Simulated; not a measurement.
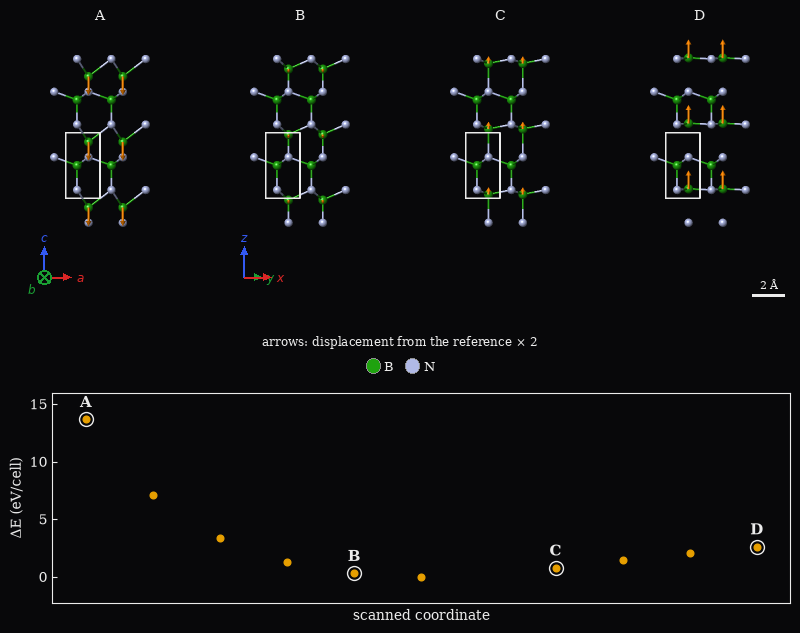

Frames of a one-coordinate scan of a crystal of BN (P6_3mc). Style: ball-and-stick. Shown: the cell of the calculation, repeated 2 × 2 × 2 with one cell outlined, along the b axis. Orange arrows: displacements from the reference.

All numbers below come from DFT PBE, scalar-relativistic, plane waves, PAW. (plane-wave cutoff 420 eV; k-point mesh 12 × 12 × 6; occupations gaussian; smearing width 0.05 eV; no spin polarisation). Energies (free energies at the smearing named) are counted from the relaxed crystal.

Question: Which coordinate changes from frame to frame?

Answer: A B atom (one in each cell of 4 atoms) is moved along Cartesian [0 0 1], all else fixed. In the frames the displacement is −0.60 Å (A), −0.12 Å (B), 0.24 Å (C), 0.60 Å (D). Of the computed points the lowest is at the displacement 0.00 Å, 0.00 eV/cell. At the ends of the scan the energy is 13.65 eV/cell (−0.60 Å) and 2.59 eV/cell (0.60 Å). The well is lopsided: at ±0.60 Å the energy is 5.3 times higher on the negative side. At the highest point the shortest interatomic distance is 0.98 Å, against 1.57 Å in the reference. The distortion takes the space group from P6_3mc to P3m1. The band gap on the mesh, 5.23 eV in the reference, closes at −0.60 Å, −0.48 Å.

Time and hardware: 10 of the runs behind this (PBE single point; inputs of 4 atoms) needed 1.5 to 6.1 s of wall time each (median 3.7 s), on 1 to 2 threads of Arm Neoverse V1 or Intel Xeon Platinum 8259CL (Skylake/Cascade Lake). The hosts were shared with other jobs. The program was a development build.
